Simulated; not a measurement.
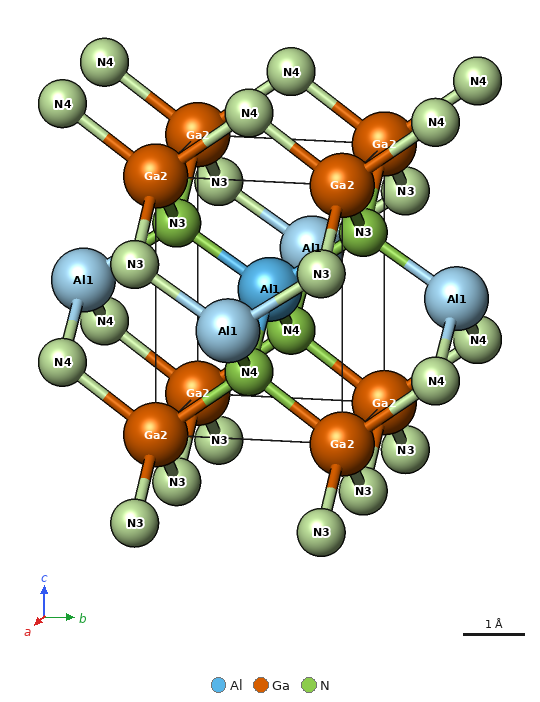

The structure as given in the input (ball-and-stick view of the cell of the calculation, seen slightly off an axis; neighbours outside the cell are drawn fainter; atoms are numbered from 1 in the order of the input).

# AlGaN2: a failed or faulty run and its cure

System: AlGaN2 (4 atoms in the cell).
Method of run 1: DFT, PBEsol, plane waves, PAW.

The structure derives from a Materials Project entry. Text and figures count atoms from 1; the logs count them from 0 in places.

The input, run 1:
```yaml
crystal:
  lattice:
    - [3.1408770487, 0.0, 0.0]
    - [0.0, 3.1408770487, 0.0]
    - [0.0, 0.0, 4.3574803709]
  atoms:
    - { symbol: Xx, position: [0.5, 0.5, 0.5] }
    - { symbol: Ga, position: [0.0, 0.0, 0.0] }
    - { symbol: "N", position: [0.5, 0.0, 0.73826481] }
    - { symbol: "N", position: [0.0, 0.5, 0.26173519] }
basis:
  ecutwfc: 420
kpoints:
  mp_grid: { grid: [8, 8, 6] }
hamiltonian:
  xc: pbesol
scf:
  occupations: { method: gaussian, width: 0.05 }
  max_iter: 50
output:
  forces: true
  eigenvalues: true
  stress: true
```

Command:
```bash
dft run input.yaml --threads 1 --pin off --max-ram 2560MiB --backend cpu --events-out ev --progress --plain --runs-dir out
```

Hardware: 1 thread of Arm Neoverse V2, 24 GiB of memory available, shared host.

Output (run 1):
```
Error: YAML parse error: error: line 7 column 17: `Xx` is not an element symbol (H … Og, case-exact)
 --> <input>:7:17
  |
5 |     - [0.0, 0.0, 4.3574803709]
6 |   atoms:
7 |     - { symbol: Xx, position: [0.5, 0.5, 0.5] }
  |                 ^ `Xx` is not an element symbol (H … Og, case-exact)
8 |     - { symbol: Ga, position: [0.0, 0.0, 0.0] }
9 |     - { symbol: "N", position: [0.5, 0.0, 0.73826481] }
  |
```

> What went wrong, and how is the input to be mended?

The input was spoiled on purpose: an unknown element (`crystal.atoms[0].symbol`). The program refused the input: “YAML parse error: error: line 7 column 17: `Xx` is not an element symbol (H … Og, case-exact) --> <input>:7:17 | 5 | - [0.0, 0.0, 4.3574803709] 6 | atoms: 7 | - { symbol: Xx, position: [0.5, 0.5, 0.5] } | ^ `Xx` is not an element symbol (H … Og, case-exact) 8 | - { symbol: Ga, position: [0.0, 0.0, 0.0] } 9 | - { …”

A run of the same system that converges differs from this input as follows (lines with − go, lines with + come):
```diff
-    - { symbol: Xx, position: [0.5, 0.5, 0.5] }
+    - { symbol: Al, position: [0.5, 0.5, 0.5] }
-  max_iter: 50
```

Output, shortened to warnings, some set-up lines, iterations and results (run 2):
```
Basis set: ecut = 420 eV, 847 PW (Γ), exchange–correlation on 48×48×60 points (8 copies of the dense FFT grid, shifted against one another)
Symmetry: 8 space group operations
k-points: 60 of 384 (time reversal used)
Initial density: superposition of atomic densities (neutral atoms: chi_scale 0, normalization atom), corrected by the library's trained network
[...]
SCF iter   1: F=—  HF=-5028.749771 eV  |F-HF|=—  |Δ(HF+E_count)|=         —  Δρ=1.13e-2  dr2=5.46e-2  ethr=1.77e-3  ⟨swp⟩=5.3  Hψ=5006  notcnv=0
SCF iter   2: F=—  HF=-5028.734523 eV  |F-HF|=—  |Δ(HF+E_count)|=   1.52e-2  Δρ=1.75e-3  dr2=1.43e-3  ethr=2.10e-4  ⟨swp⟩=2.5  Hψ=2154  notcnv=0
SCF iter   3: F=—  HF=-5028.734171 eV  |F-HF|=—  |Δ(HF+E_count)|=   3.51e-4  Δρ=6.41e-4  dr2=6.89e-5  ethr=5.51e-6  ⟨swp⟩=2.0  Hψ=1391  notcnv=0
SCF iter   4: F=—  HF=-5028.734179 eV  |F-HF|=—  |Δ(HF+E_count)|=   7.51e-6  Δρ=1.44e-4  dr2=6.41e-6  ethr=2.65e-7  ⟨swp⟩=2.3  Hψ=1672  notcnv=0
SCF iter   5: F=—  HF=-5028.734175 eV  |F-HF|=—  |Δ(HF+E_count)|=   4.09e-6  Δρ=2.74e-5  dr2=1.62e-7  ethr=2.46e-8  ⟨swp⟩=2.0  Hψ=1785  notcnv=0
SCF iter   6: F=-5028.734175 eV  HF=-5028.734175 eV  |F-HF|=2.23e-9  |Δ(HF+E_count)|=   1.86e-9  Δρ=4.68e-6  dr2=7.50e-9  ethr=3.85e-10  ⟨swp⟩=5.0  Hψ=4701  notcnv=0
SCF 1 converged in 6 iterations: F = -5028.734175 eV  dr2 = 7.50e-9
SCF converged after 6 iterations
Free energy (F): -5028.734175 eV
Harris-Foulkes:  -5028.734175 eV  (|F-HF|=2.23e-9)
Internal energy: -5028.734175 eV  (E = F + TS)
E sigma→0 (E₀):  -5028.734175 eV
Fermi energy:    9.926169 eV
--- Per-component energies (eV) ---
  E_band       = 2.954677
  E_kinetic    = 406.606498
  E_local      = -2449.183252  (includes V_loc(G=0)·N_el)
  E_nonlocal   = 531.385025
  E_hartree    = 1108.158581
  E_xc         = -228.772069
  E_vxc        = -241.827259  (∫ρ·V_xc dr)
  E_paw        = -2653.758821  (= ΣΔE_a)
  E_vpaw       = -460.344822  (= ΣTr[D̂ρ^β])
  E_aug_tail   = 0.000092  (compensation charges beyond the density's cutoff)
  E_ewald      = -1744.108542
  E_core_change = 0.938314  (= ΣΔE_core)
  E_smearing   = -0.000000  (= −TS)
  E_closure    = 0.000000  (closes the sum)
  Σ components = -5028.734175   (vs F -5028.734175, Δ=0.00e0)
--- Forces (eV/Å), atoms counted from 1 ---
  atom   1  Al    -0.00000000     0.00000000     0.00000000
  atom   2  Ga    -0.00000000     0.00000000     0.00000000
  atom   3  N      0.00000000    -0.00000000     0.12160214
  atom   4  N      0.00000000     0.00000000    -0.12160214
  max |Σ_I F_I| component: 1.21e-16 eV/Å
--- Stress (GPa, compression-positive) ---
        2.660793       0.000000       0.000000
        0.000000       2.660793       0.000000
        0.000000       0.000000       4.220370
  P = ⅓ Tr σ = 3.1807 GPa (31.807 kbar)
```

The two runs side by side:

| quantity | run 1 | run 2 |
| --- | --- | --- |
| outcome | refused | converged |
| free energy per atom (eV) | – | −1257.1835 |
| gap on the mesh (eV) | – | 2.91 |
| pressure (GPa) | – | 3.18 |
| volume per atom (Å³) | – | 10.75 |
| largest force (eV/Å) | – | 0.122 |
| SCF iterations | – | 6 |
| irreducible k-points | – | 60 |
| plane waves at Γ | – | 847 |
